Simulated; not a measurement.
Cell and atoms:

```
CELL_PARAMETERS angstrom
5.57525 0.00000 0.00000
-2.78763 4.82831 0.00000
0.00000 0.00000 14.75893
ATOMIC_POSITIONS crystal
In 0.66667 0.33333 0.19053
In 0.33333 0.66667 0.30947
In 0.66667 0.33333 0.47614
In 0.00000 0.00000 0.35719
O 0.62994 0.66667 0.41667
O 0.33333 0.96328 0.41667
O 0.03672 0.37006 0.41667
O 0.70339 0.00000 0.25000
O 0.00000 0.70339 0.25000
O 0.29661 0.29661 0.25000
In 0.33333 0.66667 0.52386
In 0.00000 0.00000 0.64281
In 0.33333 0.66667 0.80947
In 0.66667 0.33333 0.69053
O 0.29661 0.00000 0.75000
O 0.00000 0.29661 0.75000
O 0.70339 0.70339 0.75000
O 0.37006 0.33333 0.58333
O 0.66667 0.03672 0.58333
O 0.96328 0.62994 0.58333
In 0.00000 0.00000 0.85719
In 0.66667 0.33333 0.97614
In 0.00000 0.00000 0.14281
In 0.33333 0.66667 0.02386
O 0.96328 0.33333 0.08333
O 0.66667 0.62994 0.08333
O 0.37006 0.03672 0.08333
O 0.03672 0.66667 0.91667
O 0.33333 0.37006 0.91667
O 0.62994 0.96328 0.91667
```

Characterise the structure given above.

Answer. The formula is In2O3. The atoms follow space group R-3c (No. 167); the Bravais lattice is rhombohedral (trigonal R). The structure is of the kind named corundum. The cell comprises 6 formula units: 12 In, 18 O. Each In atom has six O in a distorted octahedral arrangement at 2.16 to 2.29 Å around it. O bonds to four In at 2.16 to 2.29 Å. The bonds build a three-dimensional framework.

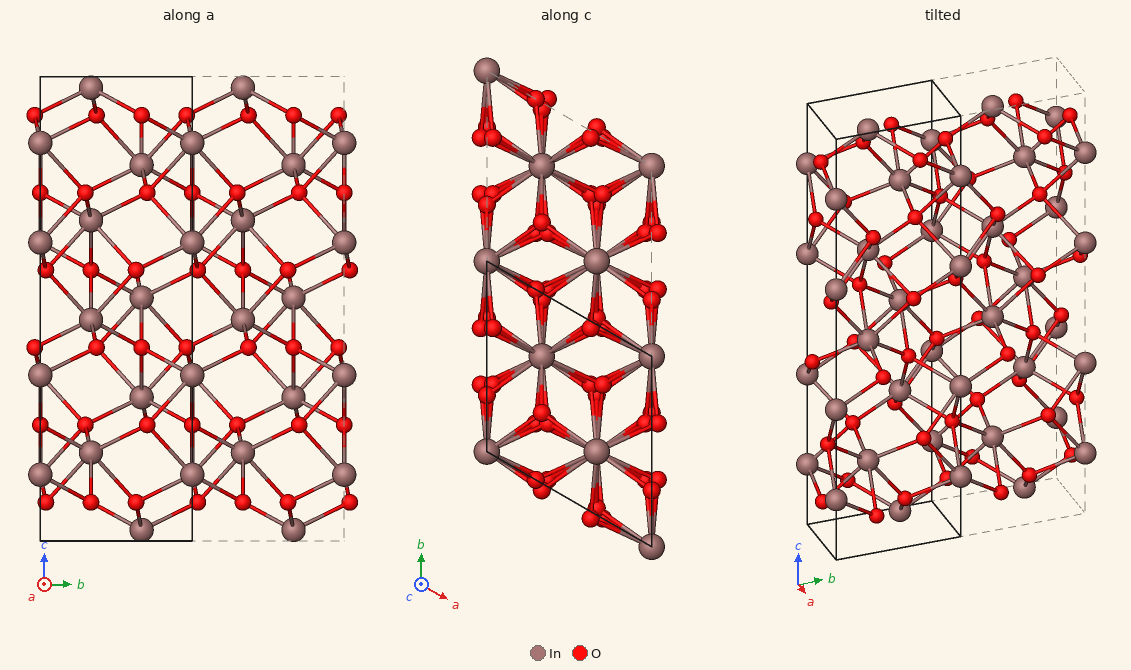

The figure gives a ball-and-stick picture of the atoms, viewed along the a axis, along the c axis and slightly off an axis. The solid frame is a single conventional unit cell within a 1×2×1 block.

The structure comes from a structure as deposited in the Crystallography Open Database. The geometry was optimised with DFT PBE, scalar-relativistic, plane waves, PAW.

Run time: a run of the PBE cell relaxation behind this (10 atoms in its input) needed 20 s (wall time) on 2 threads of Arm Neoverse V2, with a peak memory of 0.52 GiB. The command was `dft run input.yaml --threads 2 --pin off --max-ram 5120MiB --backend cpu --events-out ev --progress --plain --runs-dir out`. The host was shared, so the time is rough. The program was a development build.
